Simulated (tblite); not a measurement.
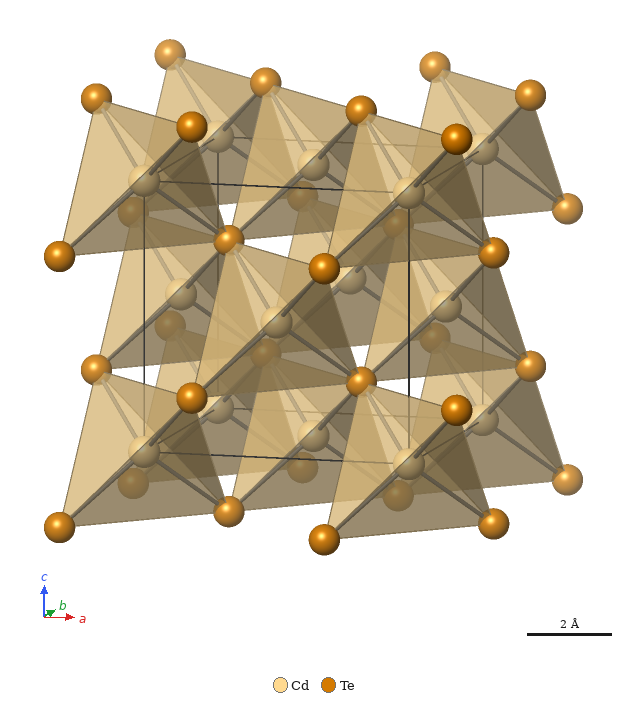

The structure (polyhedral view of the cell 4 times as large as that of the calculation, set on its symmetry axes, seen slightly off an axis; polyhedra are completed across the faces of the cell). An atom can appear more than once, as a periodic image.

**Run report: CdTe, single-point calculation**

CdTe (2 atoms in the cell), computed with with the settings of its input (tblite 0.8.0).

The structure derives from an entry of the Crystallography Open Database. The geometry comes from this level: r2SCAN. It belongs to a series of runs on one base structure; here: method = IPEA1-xTB.

**Input**
```python
import json
from ase import Atoms
from ase.build import make_supercell
from ase.units import Bohr, GPa, Hartree
from tblite.interface import Calculator

atoms = Atoms(['Cd', 'Te'],
              cell=[[0.0, 3.27990125, 3.27990125], [3.27990125, 0.0, 3.27990125], [3.27990125, 3.27990125, 0.0]],
              scaled_positions=[[0.0, 0.0, 0.0], [0.25, 0.25, 0.25]],
              pbc=True)
cluster = make_supercell(atoms, [[-2, 2, 2], [-2, -2, 2], [2, -2, 2]])
calc = Calculator('IPEA1-xTB', cluster.numbers, cluster.positions / Bohr, lattice=cluster.cell[:] / Bohr, periodic=cluster.pbc)
calc.set('temperature', 0.02 / Hartree)
calc.set('max-iter', 150)
res = calc.singlepoint()
levels = res.get('orbital-energies') * Hartree
nv = round(res.get('orbital-occupations').sum() / 2)
cells = len(cluster) // len(atoms)
out = {'energy_per_cell': res.get('energy') * Hartree / cells, 'homo': levels[nv - 1], 'lumo': levels[nv],
       'stress': (-res.get('virial') * Hartree / cluster.get_volume() / GPa).tolist(), 'charges': res.get('charges')[:len(atoms)].tolist(), 'electrons': 2 * nv / cells}
json.dump(out, open('results.json', 'w'))
for key, value in out.items():
    print(key, value)
```

Run on 1 thread of Arm Neoverse V2, 112 GiB of memory available, shared host.

Run as:
```bash
python run.py
```

**Output**
```
------------------------------------------------------------
  cycle        total energy    energy error   density error
------------------------------------------------------------
      1     -145.7301610833  -1.4569885E+02   7.7648703E-01
      2     -146.9838590557  -1.2536980E+00   4.1011837E-01
      3     -147.0550860307  -7.1226975E-02   2.0477376E-01
      4     -147.1441510333  -8.9065003E-02   3.2483065E-03
      5     -147.1442950127  -1.4397941E-04   9.6134812E-04
      6     -147.1442965881  -1.5754110E-06   7.7501626E-05
      7     -147.1442966586  -7.0529410E-08   8.4653727E-07
------------------------------------------------------------

 total:                                   1.144 sec
energy_per_cell -125.12500805192668
homo -12.788427126435492
lumo -10.035533741818123
stress [[-3.10044381407293, 1.9958015315931663e-14, -1.6498708949022188e-14], [1.9990625660483322e-14, -3.1004438140729227, 1.2204753951378113e-14], [-1.6736228175527077e-14, 1.2228510998565668e-14, -3.100443814072907]]
charges [0.07981145167316983, -0.07981145167317417]
electrons 8.0
```

**Key numbers**

```tsv
quantity	value
outcome	converged
space group (tolerance 0.01 Å)	F-43m (216)
electrons treated	8
total energy	−125.1250 eV
band gap	2.75 eV
pressure	−3.10 GPa
wall time	1.7 s
peak memory	0.12 GiB
```

**Notes**

Settings noted for this run: method = IPEA1-xTB.
